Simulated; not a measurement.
**A Fermi-surface study of NbRu (Pm-3m)**

```yaml
crystal:
  lattice:
    - [3.18400, 0.00000, 0.00000]
    - [0.00000, 3.18400, 0.00000]
    - [0.00000, 0.00000, 3.18400]
  atoms:
    - { symbol: Nb, position: [0.00000, 0.00000, 0.00000] }
    - { symbol: Ru, position: [0.50000, 0.50000, 0.50000] }
```

The calculation used an electronic-structure code, DFT PBE, scalar-relativistic, plane waves, PAW; levels and slopes on a dense k mesh at the converged density. No spin polarisation. k mesh for the levels: 34×34×34. Cell and positions as given, without relaxation.

Part 1: The sheets

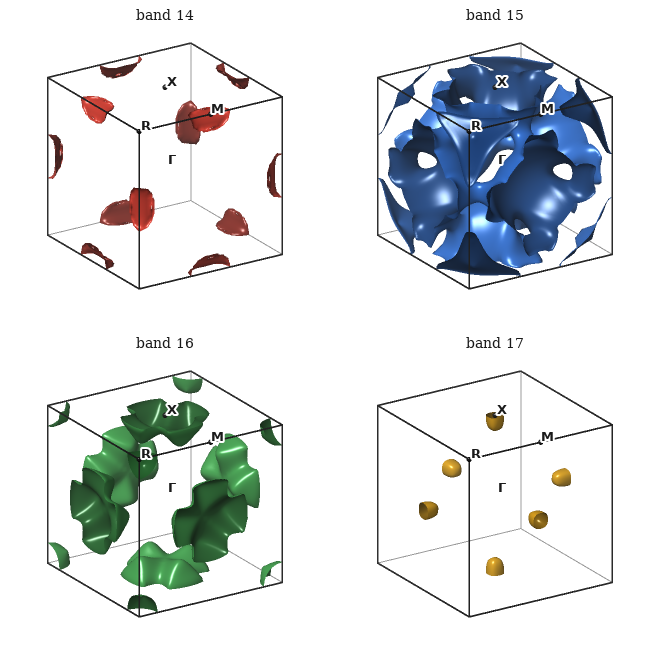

Computed Fermi surface of this crystal. Each panel holds one band. The brighter face of a sheet looks towards empty states.

Question: What does each sheet look like, and where are the electron and hole pockets?

Answer: Four bands cross the Fermi level; this is a three-dimensional metal.

Band 14: three hole pockets centred at M (each 0.28 % of the zone).
Band 15: one electron pocket centred at R (4.8 % of the zone) and a multiply connected open sheet, with filled and empty regions both running through the repeated zones in all directions (the band is filled at R and X and empty at Γ and M).
Band 16: three electron pockets centred at X (each 3.0 % of the zone) and one electron pocket centred at R (1.0 % of the zone).
Band 17: three electron pockets centred at X (each 0.13 % of the zone).
A pocket cut by a face of the zone is counted once with the part on the opposite face.
The shape of the surface of band 15 changes its kind within 0.04 eV of this level, so small parts may appear, vanish, join or separate.

Part 2: Weight on the atoms

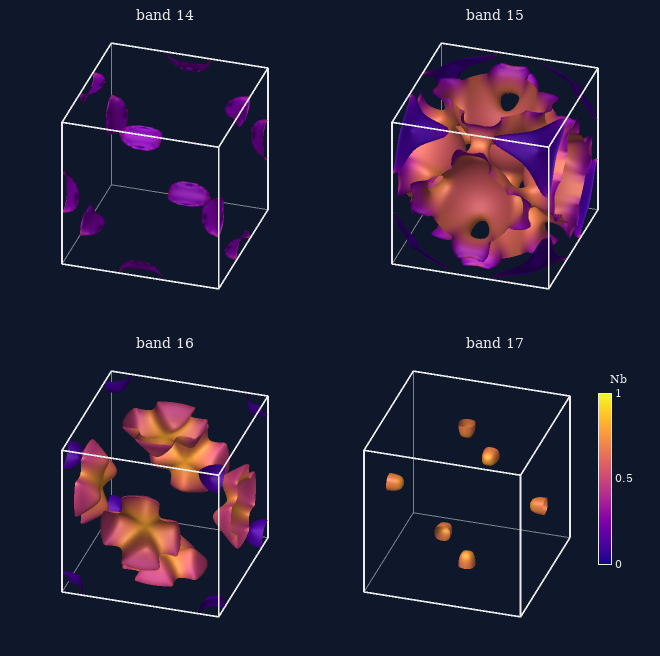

Fermi surface of this crystal, coloured by the weight of the states on Nb (Voronoi cells).

Question: On which elements do the states at the Fermi level lie?

Answer: Band 14: Ru (74 %) and Nb (26 %). Band 15: Ru (60 %) and Nb (40 %). Band 16: Nb (51 %) and Ru (49 %). Band 17: Nb (73 %) and Ru (27 %).

Part 3: Cuts and bands

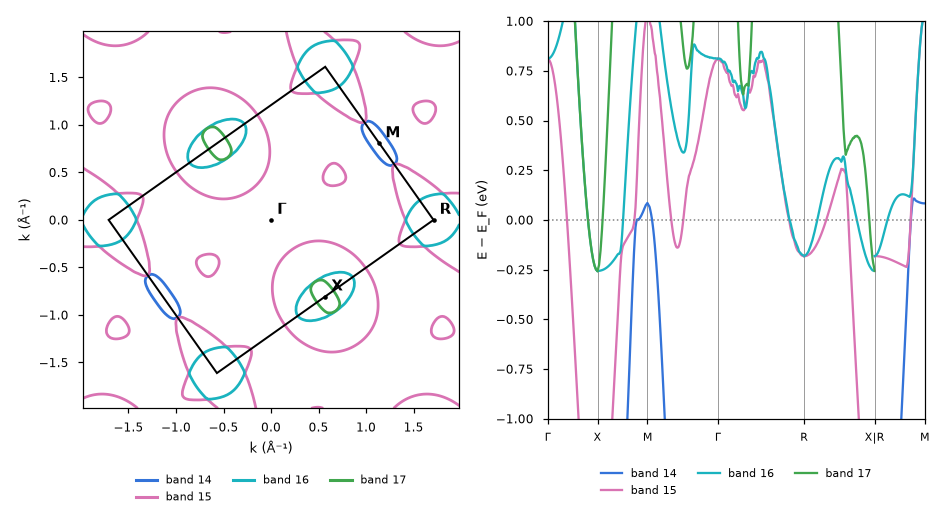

This crystal: cut through the Fermi surface in the plane through Γ, R and M, and the bands that cross the Fermi level.

Question: For each band, read its level at the labelled points (eV from the Fermi level).

Answer:
| band | Γ | R | M | X |
| --- | --- | --- | --- | --- |
| band 14 | below | below | +0.08 | below |
| band 15 | +0.81 | −0.18 | above | below |
| band 16 | +0.81 | −0.18 | above | −0.26 |
| band 17 | above | above | above | −0.26 |

Negative values are filled states; "above" and "below" lie outside the plotted window.

Spin-orbit coupling is left out; with Nb and Ru it can split, shift or remove sheets. Necks and pockets thinner than about two mesh steps aren't resolved, so separate pockets may in truth be joined.

Time for the whole run: 36 s on 1 thread of Arm Neoverse V1, with other jobs on the host, peak memory 0.6 GiB.
